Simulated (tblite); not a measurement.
BN: single-point calculation

- system: BN (Fmm2, 2 atoms in the cell)
- method: GFN2-xTB tight binding on a periodic cluster of cells at the zone centre (tblite 0.8.0)

The structure derives from a Materials Project entry. The geometry comes from this level: r2scan-rvv10 (a point of a series of volumes). It belongs to a series of runs on one base structure; here: volume -6%.

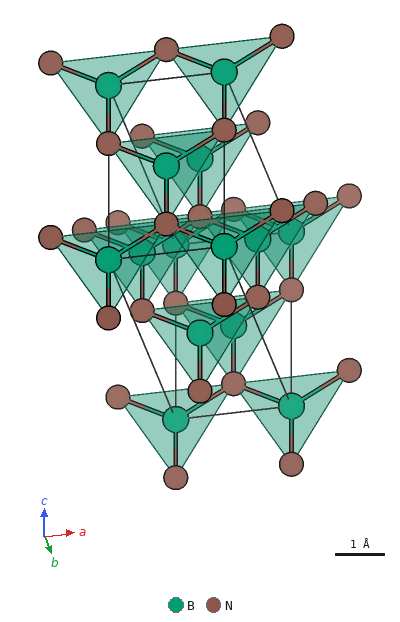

*The input geometry (polyhedral view of the cell 4 times as large as that of the calculation, set on its symmetry axes, seen at an oblique angle; polyhedra are completed across the faces of the cell).*

**The input**
```python
import json
from ase import Atoms
from ase.build import make_supercell
from ase.units import Bohr, GPa, Hartree
from tblite.interface import Calculator

atoms = Atoms(['B', 'N'],
              cell=[[0.0, 3.225637, 2.119115], [1.225421, 0.0, 2.119115], [1.225421, 3.225637, -0.0]],
              scaled_positions=[[0.000114, 0.000114, 0.999886], [0.666586, 0.666586, 0.333414]],
              pbc=True)
cluster = make_supercell(atoms, [[-4, 4, 4], [2, -2, 2], [2, 2, -2]])
calc = Calculator('GFN2-xTB', cluster.numbers, cluster.positions / Bohr, lattice=cluster.cell[:] / Bohr, periodic=cluster.pbc)
calc.set('temperature', 0.02 / Hartree)
calc.set('max-iter', 150)
res = calc.singlepoint()
levels = res.get('orbital-energies') * Hartree
nv = round(res.get('orbital-occupations').sum() / 2)
cells = len(cluster) // len(atoms)
out = {'energy_per_cell': res.get('energy') * Hartree / cells, 'homo': levels[nv - 1], 'lumo': levels[nv],
       'stress': (-res.get('virial') * Hartree / cluster.get_volume() / GPa).tolist(), 'charges': res.get('charges')[:len(atoms)].tolist(), 'electrons': 2 * nv / cells}
json.dump(out, open('results.json', 'w'))
for key, value in out.items():
    print(key, value)
```

Run on 1 thread of Arm Neoverse V2, 24 GiB of memory available, shared host.

Launched with:
```bash
python run.py
```

**The program's output**
```
------------------------------------------------------------
  cycle        total energy    energy error   density error
------------------------------------------------------------
      1     -265.1104459389  -2.6881700E+02   4.1927963E-01
      2     -271.1560933329  -6.0456474E+00   2.2705556E-01
      3     -271.5737917918  -4.1769846E-01   8.4929233E-02
      4     -271.6975991596  -1.2380737E-01   2.4985464E-02
      5     -271.5836164285   1.1398273E-01   3.8482085E-02
      6     -271.7530766284  -1.6946020E-01   6.9282279E-03
      7     -271.7557808652  -2.7042368E-03   4.4015400E-03
      8     -271.7578625691  -2.0817039E-03   7.7571132E-04
      9     -271.7579355411  -7.2971982E-05   1.8797814E-05
     10     -271.7579355183   2.2782615E-08   1.9854030E-05
------------------------------------------------------------

 total:                                  13.599 sec
energy_per_cell -115.5454701339506
homo -11.982516191085871
lumo -7.790748101263616
stress [[32.05941429575977, 2.8686591870307916e-09, 4.048713782301609e-15], [2.8686591760627873e-09, 3.0361396193215353, -8.7653798685737e-16], [5.545646488354926e-15, -8.769502425709097e-16, 32.77775666710755]]
charges [0.4255938043571992, -0.4255951781307641]
electrons 8.0
```

**Results in brief**

```csv
quantity,value
outcome,converged
space group (tolerance 0.01 Å),Fmm2 (42)
electrons treated,8
total energy,−115.5455 eV
band gap,4.19 eV
pressure,22.62 GPa
wall time,14 s
peak memory,0.13 GiB
```
